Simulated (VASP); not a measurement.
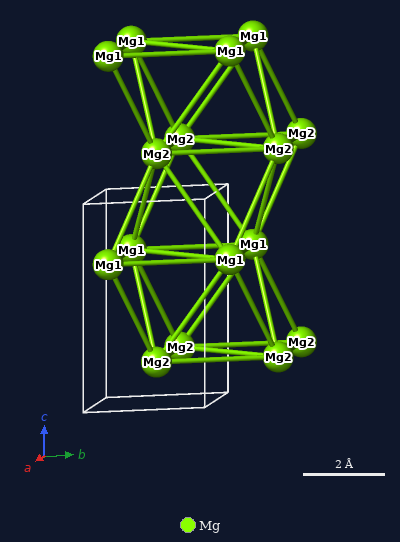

The starting structure (ball-and-stick view of the cell of the calculation, repeated 2 × 2 × 2, seen slightly off an axis; atoms are numbered from 1 in the order of the input). Near neighbours in the crystal (not all of them lie inside the picture): Mg has 12 Mg at 3.20 to 3.21 Å.

**Geometry relaxation, with input and output: Mg**

Mg (P6₃/mmc, 2 atoms in the cell), computed with Kohn-Sham DFT of a periodic cell, PBE with MBD, VASP PAW PBE potentials, recommended (VASP 6.6.1).

The structure derives from an entry of the Crystallography Open Database. The run did not end well.

INCAR:
```
SYSTEM = Mg
  PREC = Accurate
  ENCUT = 600
  EDIFF = 1E-6
  ISMEAR = -1
  SIGMA = 0.05
  LREAL = .False.
  LASPH = .True.
  NELM = 100
  ALGO = Normal
  ISIF = 3
  LWAVE = .False.
  LCHARG = .False.
  GGA = PE
  IVDW = 202
  IBRION = 2
  NSW = 60
  EDIFFG = -0.02
```

KPOINTS:
```
regular mesh
0
Gamma
  10 10 5
  0 0 0
```

POSCAR:
```
Mg
1.0
    3.2093000000      0.0000000000      0.0000000000
   -1.6046500000      2.7793353284      0.0000000000
    0.0000000000      0.0000000000      5.2103000000
Mg
2
Direct
    0.6666666667      0.3333333333      0.7500000000
    0.3333333333      0.6666666667      0.2500000000
```

Machine: 1 thread of AMD EPYC (Zen 3), 192 GiB of memory available, shared host.

Launch command:
```bash
cat potpaw_PBE.64/Mg/POTCAR > POTCAR
mpirun -np 1 vasp_std > vasp.out
```

OSZICAR:
```
N       E                     dE             d eps       ncg     rms          rms(c)
DAV:   1     0.511409032049E+00    0.51141E+00   -0.14386E+03   504   0.538E+02
DAV:   2    -0.299493264401E+01   -0.35063E+01   -0.32937E+01   720   0.313E+01
DAV:   3    -0.302002543507E+01   -0.25093E-01   -0.23746E-01   708   0.343E+00
DAV:   4    -0.302009611248E+01   -0.70677E-04   -0.70676E-04   726   0.175E-01
DAV:   5    -0.302009631960E+01   -0.20712E-06   -0.20728E-06   684   0.771E-03    0.956E-01
DAV:   6    -0.301400734933E+01    0.60890E-02   -0.66379E-04   648   0.302E-01    0.612E-01
DAV:   7    -0.300653608879E+01    0.74713E-02   -0.25960E-03   570   0.526E-01    0.343E-02
DAV:   8    -0.300654868495E+01   -0.12596E-04   -0.13993E-05   816   0.337E-02    0.754E-03
DAV:   9    -0.300654722524E+01    0.14597E-05   -0.12176E-06   612   0.792E-03    0.629E-04
DAV:  10    -0.300654697585E+01    0.24939E-06   -0.50611E-09   408   0.705E-04
```

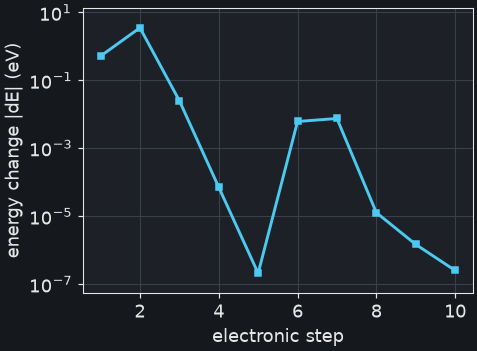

Convergence of the self-consistent field: energy change |dE| against the electronic step. It takes 10 electronic steps. The density is held fixed in the first few steps, and dE rises again when its update begins.

Parts of OUTCAR:
```
SYSTEM = Mg
   PREC = Accurate
   ENCUT = 600
   EDIFF = 1E-6
   ISMEAR = -1
   LREAL = .False.
   LASPH = .True.
   NELM = 100
   ISIF = 3
   GGA = PE
   IVDW = 202
   IBRION = 2
   NSW = 60
   EDIFFG = -0.02
  IVDW = 202
  VDW_C6AU =    627.000 au
  VDW_ALPHA =   71.000 au
  VDW_R0AU =    4.271 au
  VDW_RADIUS =    50.000 A
  VDW_SR =     0.830
  VDW_D =     6.000

 ion  position               nearest neighbor table
   1  0.667  0.333  0.750-   2 3.20   2 3.20   2 3.20   2 3.20   2 3.20   2 3.20
   2  0.333  0.667  0.250-   1 3.20   1 3.20   1 3.20   1 3.20   1 3.20   1 3.20

  LATTYP: Found a hexagonal cell.
 ALAT       =     3.2093000000
 C/A-ratio  =     1.6235004518

  Lattice vectors:

 A1 = (   3.2093000000,   0.0000000000,   0.0000000000)
 A2 = (  -1.6046500000,   2.7793353284,   0.0000000000)
 A3 = (   0.0000000000,   0.0000000000,   5.2103000000)

Analysis of symmetry for initial positions (statically):
=====================================================================
 Subroutine PRICEL returns:
 Original cell was already a primitive cell.

 Routine SETGRP: Setting up the symmetry group for a
 hexagonal supercell.

 Subroutine GETGRP returns: Found 24 space group operations
 (whereof 12 operations were pure point group operations)
 out of a pool of 24 trial point group operations.

The static configuration has the point symmetry D_3d.
 The point group associated with its full space group is D_6h.

Analysis of symmetry for dynamics (positions and initial velocities):
=====================================================================
 Subroutine PRICEL returns:
 Original cell was already a primitive cell.

 Routine SETGRP: Setting up the symmetry group for a
 hexagonal supercell.

 Subroutine GETGRP returns: Found 24 space group operations
 (whereof 12 operations were pure point group operations)
 out of a pool of 24 trial point group operations.

The dynamic configuration has the point symmetry D_3d.
 The point group associated with its full space group is D_6h.

 Subroutine INISYM returns: Found 24 space group operations
 (whereof 12 operations are pure point group operations),
 and found     1 'primitive' translations

----------------------------------------------------------------------------------------

                                     Primitive cell

  volume of cell :      46.4744

  direct lattice vectors                    reciprocal lattice vectors
     3.209300000  0.000000000  0.000000000     0.311594429  0.179899127  0.000000000
    -1.604650000  2.779335328  0.000000000     0.000000000  0.359798255  0.000000000
     0.000000000  0.000000000  5.210300000     0.000000000  0.000000000  0.191927528

  length of vectors
     3.209300000  3.209300000  5.210300000     0.359798255  0.359798255  0.191927528

  position of ions in fractional coordinates (direct lattice)
     0.666666667  0.333333333  0.750000000
     0.333333333  0.666666667  0.250000000

  ion indices of the primitive-cell ions
   primitive index   ion index
                 1           1
                 2           2

----------------------------------------------------------------------------------------

 KPOINTS: regular mesh

Automatic generation of k-mesh.
 Grid dimensions read from file:
 generate k-points for:   10   10    5

 Generating k-lattice:

  Cartesian coordinates                     Fractional coordinates (reciprocal lattice)
     0.031159443  0.017989913  0.000000000     0.100000000 -0.000000000  0.000000000
     0.000000000  0.035979825  0.000000000     0.000000000  0.100000000  0.000000000
     0.000000000  0.000000000  0.038385506     0.000000000  0.000000000  0.200000000

  Length of vectors
     0.035979825  0.035979825  0.038385506

  Shift w.r.t. Gamma in fractional coordinates (k-lattice)
     0.000000000  0.000000000  0.000000000

 Subroutine IBZKPT returns following result:
 ===========================================

 Found     42 irreducible k-points:

 Following reciprocal coordinates:
            Coordinates               Weight
  0.000000  0.000000  0.000000      1.000000
  0.100000  0.000000  0.000000      6.000000
  0.200000  0.000000  0.000000      6.000000
  0.300000  0.000000  0.000000      6.000000
  0.400000  0.000000  0.000000      6.000000
  0.500000  0.000000  0.000000      3.000000
  0.100000  0.100000  0.000000      6.000000
  0.200000  0.100000  0.000000     12.000000
  0.300000  0.100000  0.000000     12.000000
  0.400000  0.100000  0.000000     12.000000
  0.200000  0.200000  0.000000      6.000000
  0.300000  0.200000  0.000000     12.000000
  0.400000  0.200000  0.000000      6.000000
  0.300000  0.300000  0.000000      6.000000
  0.000000  0.000000  0.200000      2.000000
  0.100000  0.000000  0.200000     12.000000
  0.200000  0.000000  0.200000     12.000000
  0.300000  0.000000  0.200000     12.000000
  0.400000  0.000000  0.200000     12.000000
  0.500000  0.000000  0.200000      6.000000
  0.100000  0.100000  0.200000     12.000000
  0.200000  0.100000  0.200000     24.000000
  0.300000  0.100000  0.200000     24.000000
  0.400000  0.100000  0.200000     24.000000
 [... further k-points ...]
   k-points           NKPTS =     42   k-points in BZ     NKDIM =     42   number of bands    NBANDS=      6
   number of dos      NEDOS =    301   number of ions     NIONS =      2
   total plane-waves  NPLWV =  32928
   dimension x,y,z NGX =    28 NGY =   28 NGZ =   42
   dimension x,y,z NGXF=    56 NGYF=   56 NGZF=   84
   ions per type =               2
   NGX,Y,Z   is equivalent  to a cutoff of  14.50, 14.50, 13.40 a.u.
   NGXF,Y,Z  is equivalent  to a cutoff of  29.01, 29.01, 26.80 a.u.
 SYSTEM =  Mg
   PREC   = accura    normal or accurate (medium, high low for compatibility)
   ISTART =      0    job   : 0-new  1-cont  2-samecut
   ICHARG =      2    charge: 1-file 2-atom 10-const
   ISPIN  =      1    spin polarized calculation?
   LNONCOLLINEAR =      F non collinear calculations
   LSORBIT =      F    spin-orbit coupling
   LASPH  =      T    aspherical Exc in radial PAW
   ENCUT  =  600.0 eV  44.10 Ry    6.64 a.u.   6.41  6.41 10.41*2*pi/ulx,y,z
   NELM   =    100;   NELMIN=  2; NELMDL= -5     # of ELM steps
   EDIFF  = 0.1E-05   stopping-criterion for ELM
   LREAL  =      F    real-space projection
   EDIFFG = -.2E-01   stopping-criterion for IOM
   NSW    =     60    number of steps for IOM
   IBRION =      2    ionic relax: 0-MD 1-quasi-New 2-CG
   NFREE  =      1    steps in history (QN), initial steepest desc. (CG)
   ISIF   =      3    stress and relaxation
   ISYM   =      2    0-nonsym 1-usesym 2-fastsym
   POTIM  = 0.5000    time-step for ionic-motion
   TEBEG  =    0.0;   TEEND  =   0.0 temperature during run
   PSTRESS=    0.0 pullay stress
   NELECT =       4.0000    total number of electrons
   NUPDOWN=      -1.0000    fix difference up-down
   EMIN   =  10.00;   EMAX   =-10.00  energy-range for DOS
   EFERMI =   0.00;   METHOD = LEGACY
   ISMEAR =    -1;   SIGMA  =   0.05  broadening in eV -4-tet -1-fermi 0-gaus
   EFERMI_NEDOS =   21; number of points for ismear=-14 and -15
   IALGO  =     38    algorithm
   IMIX   =      4    mixing-type and parameters
     AMIX     =   0.40;   BMIX     =  1.00
     AMIX_MAG =   1.60;   BMIX_MAG =  1.00
  volume/ion in A,a.u.               =      23.24       156.81
  Fermi-wavevector in a.u.,A,eV,Ry     =   0.722809  1.365911  7.108401  0.522453
  Thomas-Fermi vector in A             =   1.812866
   LORBIT       =      0    0 simple, 1 ext, 2 COOP (PROOUT), +10 PAW based schemes
   GGA     = PE    functional components
   LHFCALC =     F    Hartree Fock is set to
   AEXX    =    0.0000 exact exchange contribution
   IVDW    =   202    specifies the selected vdW correction
   LEPSILON=     F    determine dielectric tensor
   LRPA    =     F    only Hartree local field effects (RPA)
 conjugate gradient relaxation of ions
 non-spin polarized calculation
  energy-cutoff  :      600.00
  volume of cell :       46.47
 maximum number of plane-waves:      1578
 NGX is ok and might be reduce to    28
   NGX = 13   NGY = 13   NGZ = 21

 number of electron       4.0000000 magnetization

 Free energy of the ion-electron system (eV)
  ---------------------------------------------------
  ext. energy  EPLUGINS =         0.00000000
  ---------------------------------------------------
  free energy    TOTEN  =        -3.00654698 eV

  energy without entropy =       -2.99463733  energy(sigma->0) =       -3.00059215

 E-fermi :   2.5968     XC(G=0):  -8.4536     alpha+bet : -7.3582

 val. band max:        2.5505162224   @ k =   0.4000   0.1000   0.4000
 cond. band min:       2.6109315140   @ k =   0.2000   0.1000   0.0000
 fundamental gap:      0.0604152916
 Fermi energy:         2.5967633781

 k-point     1 :       0.0000    0.0000    0.0000
  band No.  band energies     occupation
      1      -4.3091      2.00000
      2       0.9077      2.00000
      3       1.3273      2.00000
      4      13.4387      0.00000
      5      13.4390      0.00000
      6      13.5281      0.00000

 k-point     2 :       0.1000    0.0000    0.0000
  band No.  band energies     occupation
      1      -4.1139      2.00000
      2       1.0864      2.00000
      3       1.5171      2.00000
      4      10.6589      0.00000
      5      12.0074      0.00000
      6      12.8096      0.00000

 k-point     3 :       0.2000    0.0000    0.0000
  band No.  band energies     occupation
      1      -3.5307      2.00000
      2       1.6228      2.00000
      3       2.0755      1.99994
      4       7.7058      0.00000
      5      10.8581      0.00000
      6      11.3329      0.00000

 k-point     4 :       0.3000    0.0000    0.0000
  band No.  band energies     occupation
      1      -2.5665      2.00000
      2       2.5178      1.65846
      3       2.9234      0.00291
      4       5.1009      0.00000
      5       9.6794      0.00000
      6       9.7307      0.00000

 k-point     5 :       0.4000    0.0000    0.0000
  band No.  band energies     occupation
      1      -1.2332      2.00000
      2       2.3996      1.96194
      3       3.7708      0.00000
      4       4.5213      0.00000
      5       7.3943      0.00000
      6       7.8266      0.00000

 k-point     6 :       0.5000    0.0000    0.0000
  band No.  band energies     occupation
      1       0.4487      2.00000
      2       0.4495      2.00000
      3       5.2146      0.00000
      4       5.5878      0.00000
      5       5.8153      0.00000
      6       6.2279      0.00000

 k-point     7 :       0.1000    0.1000    0.0000
  band No.  band energies     occupation
      1      -3.7247      2.00000
      2       1.4439      2.00000
      3       1.8916      2.00000
      4       9.1305      0.00000
      5       9.4298      0.00000
      6      13.7918      0.00000

 k-point     8 :       0.2000    0.1000    0.0000
  band No.  band energies     occupation
      1      -2.9511      2.00000
      2       2.1596      1.99968
      3       2.6109      0.85926
      4       6.4612      0.00000
      5       8.2137      0.00000
      6      11.1340      0.00000

 k-point     9 :       0.3000    0.1000    0.0000
  band No.  band energies     occupation
      1      -1.8022      2.00000
      2       3.2342      0.00001
      3       3.2643      0.00000
      4       4.3727      0.00000
      5       7.4019      0.00000
      6       8.6466      0.00000

 k-point    10 :       0.4000    0.1000    0.0000
  band No.  band energies     occupation
      1      -0.2932      2.00000
      2       1.5426      2.00000
      3       4.6602      0.00000
      4       5.2531      0.00000
      5       6.5009      0.00000
      6       6.5755      0.00000

 k-point    11 :       0.2000    0.2000    0.0000
  band No.  band energies     occupation
      1      -1.9927      2.00000
      2       3.0551      0.00021
      3       3.3973      0.00000
      4       5.3615      0.00000
      5       5.8890      0.00000
      6       9.9712      0.00000

 k-point    12 :       0.3000    0.2000    0.0000
  band No.  band energies     occupation
      1      -0.6676      2.00000
      2       2.9350      0.00230
      3       4.3077      0.00000
      4       4.4321      0.00000
      5       5.6010      0.00000
      6       7.9089      0.00000

 k-point    13 :       0.4000    0.2000    0.0000
  band No.  band energies     occupation
      1       0.9976      2.00000
      2       1.0086      2.00000
      3       4.4872      0.00000
      4       5.7404      0.00000
      5       6.1308      0.00000
      6       6.3019      0.00000

 k-point    14 :       0.3000    0.3000    0.0000
  band No.  band energies     occupation
      1       0.8208      2.00000
      2       2.6156      0.81420
      3       2.6385      0.60502
      4       5.7226      0.00000
      5       6.4563      0.00000
      6       7.3224      0.00000

 k-point    15 :       0.0000    0.0000    0.2000
  band No.  band energies     occupation
      1      -4.0869      2.00000
      2      -0.8147      2.00000
      3       3.4358      0.00000
      4      12.3121      0.00000
      5      13.6138      0.00000
      6      13.6157      0.00000

 k-point    16 :       0.1000    0.0000    0.2000
  band No.  band energies     occupation
      1      -3.8922      2.00000
      2      -0.6268      2.00000
      3       3.6140      0.00000
      4      10.8165      0.00000
      5      12.1910      0.00000
      6      12.4213      0.00000

 k-point    17 :       0.2000    0.0000    0.2000
  band No.  band energies     occupation
      1      -3.3103      2.00000
      2      -0.0659      2.00000
      3       4.1355      0.00000
      4       7.9077      0.00000
      5      10.6196      0.00000
      6      11.0446      0.00000

 k-point    18 :       0.3000    0.0000    0.2000
  band No.  band energies     occupation
      1      -2.3483      2.00000
      2       0.8572      2.00000
      3       4.6825      0.00000
      4       5.5721      0.00000
      5       8.1284      0.00000
      6      10.2257      0.00000

 k-point    19 :       0.4000    0.0000    0.2000
  band No.  band energies     occupation
      1      -1.0183      2.00000
      2       2.0219      1.99998
      3       2.8670      0.00895
      4       5.7568      0.00000
      5       6.4603      0.00000
      6       9.5203      0.00000

 k-point    20 :       0.5000    0.0000    0.2000
  band No.  band energies     occupation
      1       0.6523      2.00000
      2       0.6581      2.00000
      3       3.8520      0.00000
      4       3.8585      0.00000
      5       7.8475      0.00000
      6       7.9269      0.00000

 k-point    21 :       0.1000    0.1000    0.2000
  band No.  band energies     occupation
      1      -3.5039      2.00000
      2      -0.2523      2.00000
      3       3.9652      0.00000
      4       9.3069      0.00000
      5       9.6101      0.00000
      6      12.1956      0.00000

 k-point    22 :       0.2000    0.1000    0.2000
  band No.  band energies     occupation
      1      -2.7319      2.00000
      2       0.4904      2.00000
      3       4.6186      0.00000
      4       6.6850      0.00000
      5       8.3439      0.00000
      6       9.7965      0.00000

 k-point    23 :       0.3000    0.1000    0.2000
  band No.  band energies     occupation
      1      -1.5858      2.00000
      2       1.5768      2.00000
      3       3.9867      0.00000
      4       5.8309      0.00000
      5       6.9170      0.00000
      6       8.0911      0.00000

 k-point    24 :       0.4000    0.1000    0.2000
  band No.  band energies     occupation
      1      -0.0816      2.00000
      2       1.7188      2.00000
      3       3.1685      0.00002
      4       4.9000      0.00000
      5       6.8412      0.00000
      6       7.8184      0.00000

 [... further k-points ...]

------------------------ aborting loop because EDIFF is reached ----------------------------------------

  Hirshfeld charges:
            ion         q(e)
   ------------------------------
      1     Mg      -0.00000000
      2     Mg       0.00000000
 -----------------------------------------------------------------------------
|                                                                             |
|     EEEEEEE  RRRRRR   RRRRRR   OOOOOOO  RRRRRR      ###     ###     ###     |
|     E        R     R  R     R  O     O  R     R     ###     ###     ###     |
|     E        R     R  R     R  O     O  R     R     ###     ###     ###     |
|     EEEEE    RRRRRR   RRRRRR   O     O  RRRRRR       #       #       #      |
|     E        R   R    R   R    O     O  R   R                               |
|     E        R    R   R    R   O     O  R    R      ###     ###     ###     |
|     EEEEEEE  R     R  R     R  OOOOOOO  R     R     ###     ###     ###     |
|                                                                             |
|     Error(vdw_tsscs_range_separated_k): d_lr(pp)<=0                         |
|                                                                             |
|       ---->  I REFUSE TO CONTINUE WITH THIS SICK JOB ... BYE!!! <----       |
|                                                                             |
 -----------------------------------------------------------------------------
```

Outcome:

```csv
quantity,value
outcome,ended with an error
space group (tolerance 0.01 Å),P6₃/mmc (194)
wall time,32 s
```

Diagnosis:

The run ended with an error. Further notes kept with the run: Error(vdw_tsscs_range_separated_k): d_lr(pp)<=0 ---->  I REFUSE TO CONTINUE WITH THIS SICK JOB ... BYE!!! <----.
